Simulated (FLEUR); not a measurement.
# Energy of MoTe$_{2}$ along an even scaling of the cell

System: MoTe$_{2}$ (P6₃/mmc, 6 atoms in the cell).
Method: Kohn-Sham DFT of a periodic cell, PBEsol, all-electron, no spin polarisation (FLEUR MaX-R8.1 (later development tree)).

The 7 runs differ only in the geometry, by an even scaling of the cell at fixed fractional positions. The structure derives from an entry of the Crystallography Open Database.

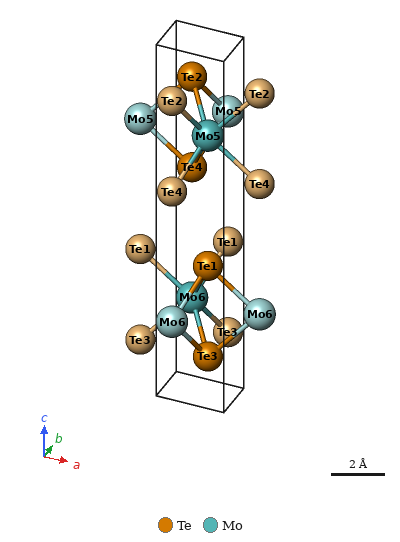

Figure 1. The structure of run 4 (ball-and-stick view of the cell of the calculation, seen slightly off an axis; neighbours outside the cell are drawn fainter; atoms are numbered from 1 in the order of the input). An atom can appear more than once, as a periodic image.

## Input of run 4
```
<?xml version="1.0" encoding="UTF-8" standalone="no"?>
<fleurInput fleurInputVersion="0.39">
   <comment>
      Te2Mo                                                                                               
   </comment>
   <calculationSetup>
      <cutoffs Kmax="4.5" Gmax="13.9" GmaxXC="13.9" numbands="0"/>
      <scfLoop itmax="60" minDistance="0.00001" maxIterBroyd="15" imix="Anderson" alpha="0.05" precondParam="0.0" spinf="2.0" sdNocoIR="T"/>
      <coreElectrons ctail="T" frcor="F" kcrel="0" coretail_lmax="0"/>
      <xcFunctional name="PBEs" relativisticCorrections="F"/>
      <magnetism jspins="1"/>
      <soc l_soc="F" theta="0.0" phi="0.0" spav="F"/>
      <expertModes spex="0" secvar="F"/>
      <geometryOptimization l_f="T" forcealpha="1.0" forcemix="BFGS" epsdisp="0.0005" epsforce="0.0002"/>
      <ldaU l_linMix="F" mixParam="0.05" spinf="1.0"/>
   </calculationSetup>
   <cell>
      <bzIntegration valenceElectrons="116.0" mode="hist" fermiSmearingEnergy="0.00183747">
         <kPointListSelection listName="default-1"/>
         <!-- k-points included here -->
         <xi:include xmlns:xi="http://www.w3.org/2001/XInclude" href="kpts.xml"> </xi:include>
      </bzIntegration>
      <!-- symmetry operations included here -->
      <xi:include xmlns:xi="http://www.w3.org/2001/XInclude" href="sym.xml"> </xi:include>
      <bulkLattice scale="1.0">
         <bravaisMatrix>
            <row-1>    6.6484344515677201     0.0000000000000000     0.0000000000000000</row-1>
            <row-2>   -3.3242172257838600     5.7577131304638671     0.0000000000000000</row-2>
            <row-3>    0.0000000000000000     0.0000000000000000    26.4062769747105577</row-3>
         </bravaisMatrix>
      </bulkLattice>
   </cell>
   <atomSpecies>
      <species name="Tellurium (Te)" element="Te" atomicNumber="52">
         <mtSphere radius="2.18" gridPoints="745" logIncrement="0.017"/>
         <atomicCutoffs lmax="9" lnonsphr="9"/>
         <electronConfig flipSpins="F">
            <coreConfig>(1s1/2) (2s1/2) (2p1/2) (2p3/2) (3s1/2) (3p1/2) (3p3/2) (4s1/2) (3d3/2) (3d5/2)</coreConfig>
            <valenceConfig>(4p1/2) (4p3/2) (5s1/2) (4d3/2) (4d5/2) (5p1/2) (5p3/2)</valenceConfig>
            <stateOccupation state="(5p1/2)" spinUp="0.666667" spinDown="0.666667"/>
            <stateOccupation state="(5p3/2)" spinUp="1.333333" spinDown="1.333333"/>
         </electronConfig>
         <energyParameters s="5" p="5" d="5" f="4"/>
         <lo type="SCLO" l="1" n="4" eDeriv="0"/>
         <lo type="SCLO" l="1" n="4" eDeriv="1"/>
         <lo type="SCLO" l="2" n="4" eDeriv="0"/>
         <lo type="SCLO" l="2" n="4" eDeriv="1"/>
         <lo type="SCLO" l="0" n="5" eDeriv="2"/>
         <lo type="SCLO" l="3" n="4" eDeriv="2"/>
      </species>
      <species name="Molybdenum (Mo)" element="Mo" atomicNumber="42">
         <mtSphere radius="2.43" gridPoints="827" logIncrement="0.015"/>
         <atomicCutoffs lmax="10" lnonsphr="10"/>
         <electronConfig flipSpins="F">
            <coreConfig>(1s1/2) (2s1/2) (2p1/2) (2p3/2) (3s1/2) (3p1/2) (3p3/2) (3d3/2) (3d5/2)</coreConfig>
            <valenceConfig>(4s1/2) (4p1/2) (4p3/2) (5s1/2) (4d3/2) (4d5/2)</valenceConfig>
            <stateOccupation state="(5s1/2)" spinUp="0.500000" spinDown="0.500000"/>
            <stateOccupation state="(4d3/2)" spinUp="1.000000" spinDown="1.000000"/>
            <stateOccupation state="(4d5/2)" spinUp="1.500000" spinDown="1.500000"/>
         </electronConfig>
         <energyParameters s="5" p="5" d="4" f="4"/>
         <lo type="SCLO" l="0" n="4" eDeriv="0"/>
         <lo type="SCLO" l="1" n="4" eDeriv="0"/>
         <lo type="SCLO" l="1" n="4" eDeriv="1"/>
         <lo type="SCLO" l="2" n="4" eDeriv="2"/>
         <lo type="SCLO" l="3" n="4" eDeriv="2"/>
      </species>
   </atomSpecies>
   <atomGroups>
      <atomGroup species="Tellurium (Te)">
         <relPos label="                   1">-1.000/3.000 1.000/3.000 .3790000000</relPos>
         <relPos label="                   2">1.000/3.000 -1.000/3.000 -.1210000000</relPos>
         <relPos label="                   3">-1.000/3.000 1.000/3.000 .1210000000</relPos>
         <relPos label="                   4">1.000/3.000 -1.000/3.000 -.3790000000</relPos>
         <force calculate="T" relaxXYZ="TTT"/>
      </atomGroup>
      <atomGroup species="Molybdenum (Mo)">
         <relPos label="                   5">-1.000/3.000 1.000/3.000 -1.000/4.000</relPos>
         <relPos label="                   6">1.000/3.000 -1.000/3.000 1.000/4.000</relPos>
         <force calculate="T" relaxXYZ="TTT"/>
      </atomGroup>
   </atomGroups>
   <output dos="F" band="F" slice="F">
      <checks vchk="F" cdinf="F"/>
      <bandDOS minEnergy="-.5*Htr" maxEnergy="0.5*Htr" sigma="0.015" storeEVData="T"/>
      <vacuumDOS vacdos="F" integ="F" star="F" nstars="0" locx1="0.0" locy1="0.0" locx2="0.0" locy2="0.0" nstm="0" tworkf="0.0"/>
      <unfoldingBand unfoldBand="F" supercellX="1" supercellY="1" supercellZ="1"/>
      <plotting iplot="0" polar="F">
         <plot TwoD="T" vec1="  1.0  0.0  0.0" vec2="  0.0  1.0  0.0" vec3="  0.0  0.0  1.0" zero="  0.0  0.0  0.0" file="plot"/>
      </plotting>
      <chargeDensitySlicing numkpt="0" minEigenval="0.0" maxEigenval="0.0" nnne="0" pallst="F"/>
      <specialOutput eonly="F"/>
      <moessbauerParams electricFieldGradient="T" isomerShift="T" coreHyperfine="T" valenceHyperfine="T"/>
      <magneticCircularDichroism mcd="F" energyLo="-10.0" energyUp="0.0"/>
   </output>
  <!-- We include the file relax.xml here to enable relaxations (see documentation) -->
  <xi:include xmlns:xi="http://www.w3.org/2001/XInclude" href="relax.xml"> <xi:fallback/> </xi:include>
</fleurInput>
```

Command:
```bash
inpgen -f crystal.txt -profile fastHighL; mpirun -n 4 fleur_MPI -pe_per_kpt 1
```

Run 6 has the same physical settings and fractional positions; its lattice vectors (Å) are:
```
   3.564497    0.000000    0.000000
  -1.782249    3.086945    0.000000
   0.000000    0.000000   14.157484
```

## Results, with one run withheld

```tsv
run	volume per atom (Å³)	free energy per atom, from the lowest run given (meV)	gap on the mesh (eV)
1	23.467	21.34	0.72
2	23.966	6.78	0.73
3	24.466	0.00	0.75
4	24.965	0.25	0.76
5	25.464	6.66	0.77
6	25.963	?	?
7	26.463	35.55	0.79
```

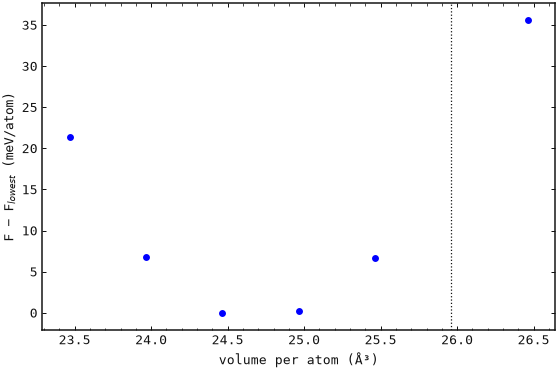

Figure 2. Free energy per atom of the runs given; the dotted line marks run 6.

What should run 6 give?

A cubic polynomial in V^(−2/3) (the Birch–Murnaghan form), fitted to the 6 runs given, misses them by at most 0.01 meV per atom. With x = V^(−2/3) − 0.11770 Å⁻², it reads F = −0.63814 − 569.33 x + 1.3042e+06 x² + 3.868e+06 x³ (meV per atom). At run 6 it gives 18.62 meV per atom, and the run itself gives 18.64. The fit has its minimum at 24.696 Å³ per atom, where V d²F/dV² gives 105 GPa. Cell shape and fractional positions are held, so this is the stiffness under even scaling; the relaxed bulk modulus wasn't computed and can be far lower in a crystal of layers, chains or molecules like this one. The gap on the mesh goes, without turning, from 0.72 eV in run 1 to 0.79 eV in run 7; run 6 has 0.78 eV. These are gaps of this functional on this mesh, which can miss the band edges; they aren't the measured gap.

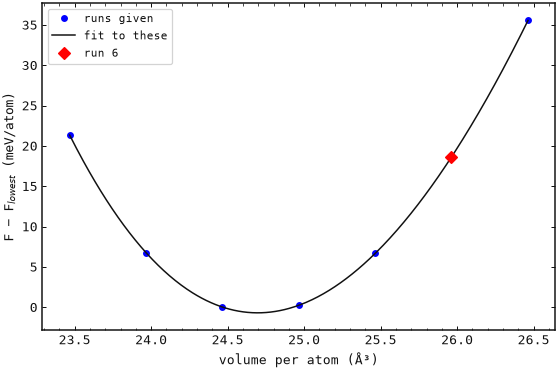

Figure 3. The fit and the withheld run.

## Output (run 6)
```
Welcome to FLEUR        (www.flapw.de)
      MaX-Release 8.1          (www.max-centre.eu)

 ========== k-point set info ==========
 Selected k-point list: default-1
 k-point list type: mesh
 9 x 9 x 2
 Number of k points: 24

 ------------Calculation Setup---------------------------
 Number of MPI-tasks      :            4
 Number of PE/node        :            4
 Number of OMP-threads    :            1
 Using exactly            1  PE per kpt
 k-points in parallel     :            4
 pe's per k-point         :            1
 No of k-point loops      :            6
 Using exactly            1  PE per kpt
 Using exactly            1  PE per kpt
 Using exactly            1  PE per kpt
 Eigenvalue solver        :       lapack
 Number of basis functions:         1888
 Approximate size of matrices (H+S) per k-point:         0.053 GB
 --------------------------------------------------------

 Iteration:     1   Distance:       9.31413803 me/bohr^3

 Iteration:     2   Distance:       8.10435763 me/bohr^3

 Iteration:     3   Distance:       4.39306407 me/bohr^3

 Iteration:     4   Distance:       3.47782870 me/bohr^3

 Iteration:     5   Distance:       2.37893612 me/bohr^3

 Iteration:     6   Distance:       1.34772148 me/bohr^3

 Iteration:     7   Distance:       1.24846170 me/bohr^3

 Iteration:     8   Distance:       0.23186492 me/bohr^3

 Iteration:     9   Distance:       0.09512232 me/bohr^3

 Iteration:    10   Distance:       0.06559642 me/bohr^3

 Iteration:    11   Distance:       0.00496582 me/bohr^3

 Iteration:    12   Distance:       0.00537872 me/bohr^3

 Iteration:    13   Distance:       0.00061960 me/bohr^3

 Iteration:    14   Distance:       0.00043938 me/bohr^3

 Iteration:    15   Distance:       0.00009297 me/bohr^3

 Iteration:    16   Distance:       0.00007325 me/bohr^3

 Iteration:    17   Distance:       0.00004169 me/bohr^3

 Iteration:    18   Distance:       0.00002271 me/bohr^3

 Iteration:    19   Distance:       0.00000731 me/bohr^3

 ********************************************************************
 Run finished successfully
 Stop message:
   all done
 ********************************************************************
```

Wall-clock times with 6 atoms in the input: PBEsol equation of state (6 runs), 83 s to 1.9 min each; PBEsol single point, 2 min. They ran on 4 MPI ranks of AMD EPYC 9R45 (Zen 5). Each time covers all that its run computed. The hosts were shared with other jobs, which can slow a run.
